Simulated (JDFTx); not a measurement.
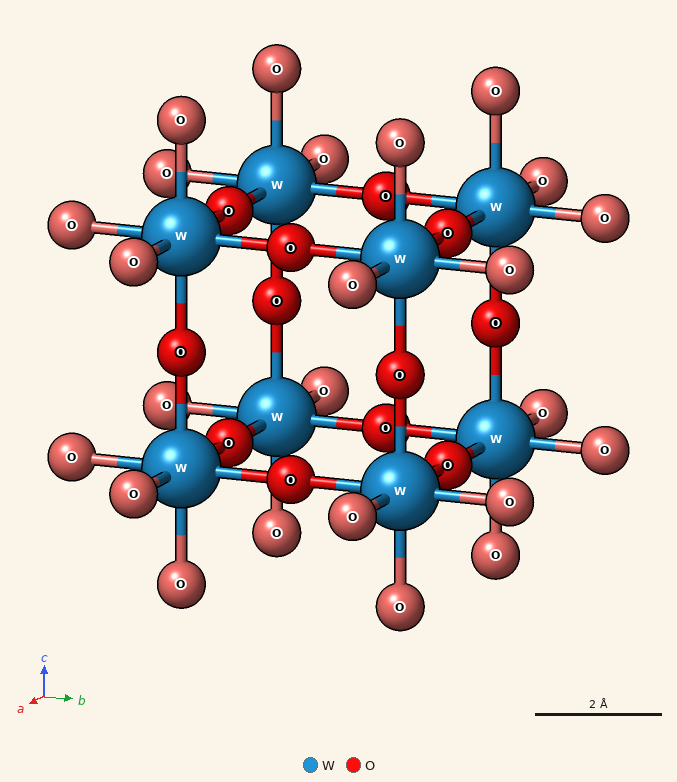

Figure 1. The structure (ball-and-stick view of the cell of the calculation, seen slightly off an axis; neighbours outside the cell are drawn fainter). An atom can appear more than once, as a periodic image. Near neighbours in the periodic cell (some may lie outside the picture): W has 6 O at 1.90 Å; O has 2 W at 1.90 Å.

WO$_{3}$: single-point calculation

WO$_{3}$ (Pm-3m, 4 atoms in the cell), computed with Kohn-Sham DFT of a periodic cell, PBEsol, PseudoDojo-SR-PBEsol-0.4.1-standard, no spin polarisation (JDFTx 1.7.0 (patched build)).

The structure derives from a Materials Project entry.

### Log
```
*************** JDFTx 1.7.0 (patched build) ***************

Input parsed successfully to the following command list (including defaults):
[... the input with its defaults ...]

---------- Setting up symmetries ----------

Found 48 point-group symmetries of the bravais lattice
Found 48 space-group symmetries with basis
Applied RMS atom displacement 0 bohrs to make symmetries exact.

---------- Initializing the Grid ----------
R =
[      7.19268            0            0  ]
[            0      7.19268            0  ]
[            0            0      7.19268  ]
unit cell volume = 372.111
G =
[   0.873552          0          0  ]
[          0   0.873552          0  ]
[          0          0   0.873552  ]
Minimum fftbox size, Smin = [  60  60  60  ]
Chosen fftbox size, S = [  60  60  60  ]

---------- Initializing tighter grid for wavefunction operations ----------
R =
[      7.19268            0            0  ]
[            0      7.19268            0  ]
[            0            0      7.19268  ]
unit cell volume = 372.111
G =
[   0.873552          0          0  ]
[          0   0.873552          0  ]
[          0          0   0.873552  ]
Minimum fftbox size, Smin = [  44  44  44  ]
Chosen fftbox size, S = [  48  48  48  ]

---------- Exchange Correlation functional ----------
Initalized PBEsol GGA exchange.
Initalized PBEsol GGA correlation.

---------- Setting up pseudopotentials ----------
Width of ionic core gaussian charges (only for fluid interactions / plotting) set to 0

Reading pseudopotential file 'pseudo/W.upf':
  'W' pseudopotential, 'PBESOL' functional
  Generated using ONCVPSP code by D. R. Hamann
  14 valence electrons, 4 orbitals, 8 projectors, 1001 radial grid points, with lMax = 3
    5S    l: 0   occupation:  2.0   eigenvalue: -2.907164
    5P    l: 1   occupation:  6.0   eigenvalue: -1.588366
    5D    l: 2   occupation:  4.0   eigenvalue: -0.165815
    6S    l: 0   occupation:  2.0   eigenvalue: -0.211168
  Core radius for overlap checks: 2.00 bohrs.

Reading pseudopotential file 'pseudo/O.upf':
  'O' pseudopotential, 'PBESOL' functional
  Generated using ONCVPSP code by D. R. Hamann
  6 valence electrons, 2 orbitals, 5 projectors, 936 radial grid points, with lMax = 2
    2S    l: 0   occupation:  2.0   eigenvalue: -0.874950
    2P    l: 1   occupation:  4.0   eigenvalue: -0.329796
  Core radius for overlap checks: 1.39 bohrs.

Initialized 2 species with 4 total atoms.

Folded 1 k-points by 7x7x7 to 343 k-points.

---------- Setting up k-points, bands, fillings ----------
Reduced to 20 k-points under symmetry.
Computing the number of bands and number of electrons
Calculating initial fillings.
nElectrons:  32.000000   nBands: 23   nStates: 20

----- Setting up reduced wavefunction bases (one per k-point) -----
average nbasis = 4837.980 , ideal nbasis = 4837.723

---------- Setting up ewald sum ----------
Optimum gaussian width for ewald sums = 2.277497 bohr.
Real space sum over 1331 unit cells with max indices [  5  5  5  ]
Reciprocal space sum over 2197 terms with max indices [  6  6  6  ]

---------- Allocating electronic variables ----------
Initializing wave functions:  linear combination of atomic orbitals
Note: number of bands (23) exceeds available atomic orbitals (22)
W pseudo-atom occupations:   s ( 2 2 )  p ( 6 )  d ( 4 )
O pseudo-atom occupations:   s ( 2 )  p ( 4 )
	FillingsUpdate:  mu: +0.411919776  nElectrons: 32.000000
LCAOMinimize: Iter:   0  F: -116.3475061380955822  |grad|_K:  1.509e-02  alpha:  1.000e+00
	FillingsUpdate:  mu: +0.299270816  nElectrons: 32.000000
LCAOMinimize: Iter:   1  F: -116.8465157391374305  |grad|_K:  6.872e-03  alpha:  2.313e-01  linmin: -3.088e-01  cgtest:  7.476e-01
LCAOMinimize: Encountered beta<0, resetting CG.
[... 15 lines of inner loops ...]
LCAOMinimize: Iter:   7  F: -116.9217375079671370  |grad|_K:  1.327e-07  alpha:  9.375e-01  linmin:  3.534e-03  cgtest: -2.475e-02
	FillingsUpdate:  mu: +0.236811758  nElectrons: 32.000000
LCAOMinimize: Iter:   8  F: -116.9217375080050942  |grad|_K:  7.478e-08  alpha:  4.125e-01  linmin: -7.524e-05  cgtest:  1.520e-02
LCAOMinimize: Converged (|Delta F|<1.000000e-06 for 2 iters).

-------- Electronic minimization -----------
Will mix electronic density at each iteration.
	FillingsUpdate:  mu: +0.236811758  nElectrons: 32.000000
	FillingsUpdate:  mu: +0.231469977  nElectrons: 32.000000
SCF: Cycle:  0   F: -117.070126747749455   dF: -1.484e-01   |Residual|: 1.931e-01   |deigs|: 5.024e-02
	FillingsUpdate:  mu: +0.225821464  nElectrons: 32.000000
SCF: Cycle:  1   F: -117.104135444731654   dF: -3.401e-02   |Residual|: 1.075e-01   |deigs|: 2.525e-02
	FillingsUpdate:  mu: +0.226840847  nElectrons: 32.000000
SCF: Cycle:  2   F: -117.121201359491778   dF: -1.707e-02   |Residual|: 4.095e-02   |deigs|: 1.057e-02
	FillingsUpdate:  mu: +0.227464417  nElectrons: 32.000000
SCF: Cycle:  3   F: -117.121009965272307   dF: +1.914e-04   |Residual|: 1.257e-02   |deigs|: 2.237e-03
	FillingsUpdate:  mu: +0.227938494  nElectrons: 32.000000
SCF: Cycle:  4   F: -117.121295764081708   dF: -2.858e-04   |Residual|: 2.543e-03   |deigs|: 1.676e-03
	FillingsUpdate:  mu: +0.228627028  nElectrons: 32.000000
SCF: Cycle:  5   F: -117.121296418823889   dF: -6.547e-07   |Residual|: 1.551e-03   |deigs|: 8.568e-04
	FillingsUpdate:  mu: +0.228691093  nElectrons: 32.000000
SCF: Cycle:  6   F: -117.121300039915127   dF: -3.621e-06   |Residual|: 8.512e-04   |deigs|: 2.906e-04
	FillingsUpdate:  mu: +0.228796870  nElectrons: 32.000000
SCF: Cycle:  7   F: -117.121301348427650   dF: -1.309e-06   |Residual|: 1.148e-04   |deigs|: 1.992e-04
	FillingsUpdate:  mu: +0.228802045  nElectrons: 32.000000
SCF: Cycle:  8   F: -117.121301388507760   dF: -4.008e-08   |Residual|: 6.716e-05   |deigs|: 1.261e-05
	FillingsUpdate:  mu: +0.228801669  nElectrons: 32.000000
SCF: Cycle:  9   F: -117.121301406179043   dF: -1.767e-08   |Residual|: 2.569e-05   |deigs|: 1.553e-05
	FillingsUpdate:  mu: +0.228803682  nElectrons: 32.000000
SCF: Cycle: 10   F: -117.121301410490958   dF: -4.312e-09   |Residual|: 1.422e-05   |deigs|: 5.064e-06
	FillingsUpdate:  mu: +0.228802477  nElectrons: 32.000000
SCF: Cycle: 11   F: -117.121301412095860   dF: -1.605e-09   |Residual|: 6.293e-06   |deigs|: 5.285e-06
	FillingsUpdate:  mu: +0.228801766  nElectrons: 32.000000
SCF: Cycle: 12   F: -117.121301412788924   dF: -6.931e-10   |Residual|: 6.300e-06   |deigs|: 5.547e-06
	FillingsUpdate:  mu: +0.228801742  nElectrons: 32.000000
SCF: Cycle: 13   F: -117.121301413040882   dF: -2.520e-10   |Residual|: 3.649e-06   |deigs|: 9.302e-06
SCF: Converged (|Delta E|<1.000000e-09 for 2 iters).

Setting wave functions to eigenvectors of Hamiltonian
Converging empty states (this may take a while): |deigs|: 2.107e-04

# Stress tensor in Cartesian coordinates [Eh/a0^3]:
[  7.37348e-05            0            0  ]
[            0  7.37348e-05            0  ]
[            0            0  7.37348e-05  ]

# Ionic positions in lattice coordinates:
ion W   0.000000000000000   0.000000000000000   0.000000000000000 1
ion O   0.500000000000000   0.000000000000000   0.000000000000000 1
ion O   0.000000000000000   0.500000000000000   0.000000000000000 1
ion O   0.000000000000000   0.000000000000000   0.500000000000000 1

# Forces in Cartesian coordinates:
force W  -0.000000000000000  -0.000000000000000  -0.000000000000000 1
force O  -0.000000000000000  -0.000000000000000  -0.000000000000000 1
force O  -0.000000000000000   0.000000000000000   0.000000000000000 1
force O   0.000000000000000  -0.000000000000000  -0.000000000000000 1

# Energy components:
   Eewald =      -72.0671787295555930
       EH =       36.7274498051748921
     Eloc =     -119.3086200792273956
      Enl =        4.9150367397963102
      Exc =      -28.6999716949837378
 Exc_core =        8.2414403467426940
       KE =       53.0705485205061862
-------------------------------------
     Etot =     -117.1212950915466422
       TS =        0.0000063214942357
-------------------------------------
        F =     -117.1213014130408823

IonicMinimize: Iter:   0  F: -117.121301413040882  |grad|_K:       -nan
IonicMinimize: None of the convergence criteria satisfied after 0 iterations.

#--- Lowdin population analysis ---
# oxidation-state W +1.858
# oxidation-state O -0.569 -0.569 -0.569

Dumping 'run.eigStats' ...
	eMin: -2.530225 at state 0 ( [ +0.000000 +0.000000 +0.000000 ] spin 0 )
	HOMO: +0.215489 at state 19 ( [ +0.428571 +0.428571 +0.428571 ] spin 0 )
	mu  : +0.228801
	LUMO: +0.239573 at state 0 ( [ +0.000000 +0.000000 +0.000000 ] spin 0 )
	eMax: +0.742452 at state 0 ( [ +0.000000 +0.000000 +0.000000 ] spin 0 )
	HOMO-LUMO gap: +0.024085
	Optical gap  : +0.060353 at state 0 ( [ +0.000000 +0.000000 +0.000000 ] spin 0 )
Done!
```

The run was set up as follows.

### The input
```
lattice \
    7.1926845517     0.0000000000     0.0000000000 \
    0.0000000000     7.1926845517     0.0000000000 \
    0.0000000000     0.0000000000     7.1926845517
coords-type Lattice
ion W      0.0000000000     0.0000000000     0.0000000000 1
ion O      0.5000000000     0.0000000000     0.0000000000 1
ion O      0.0000000000     0.5000000000     0.0000000000 1
ion O      0.0000000000     0.0000000000     0.5000000000 1

ion-species pseudo/W.upf
ion-species pseudo/O.upf
elec-cutoff 42 336
elec-ex-corr gga-PBEsol
kpoint-folding 7 7 7
elec-smearing Fermi 0.0018374661
elec-n-bands 23
electronic-SCF nIterations 100 energyDiffThreshold 1e-09
electronic-minimize nIterations 30 energyDiffThreshold 1e-7
converge-empty-states yes
forces-output-coords Cartesian

dump-name run.$VAR
dump End Ecomponents EigStats BandEigs Kpoints Forces Stress ElecDensity Dtot KEdensity
```

Launch command:
```bash
jdftx -c 1 -i WO3.in -o WO3.out
```

### Summary

```tsv
quantity	value
outcome	converged
space group (tolerance 0.01 Å)	Pm-3m (221)
electrons treated	32
free energy	−3187.0330 eV
Fermi energy	6.226 eV
gap on the k-point mesh	0.66 eV
pressure	−2.17 GPa
largest force (length of the vector)	under 0.001 eV/Å
hardware	1 thread of AMD EPYC (Zen 3), 200 GiB of memory available, shared host
wall time	2.9 min
peak memory	0.19 GiB
```

Spin–orbit coupling is left out, which matters for W.
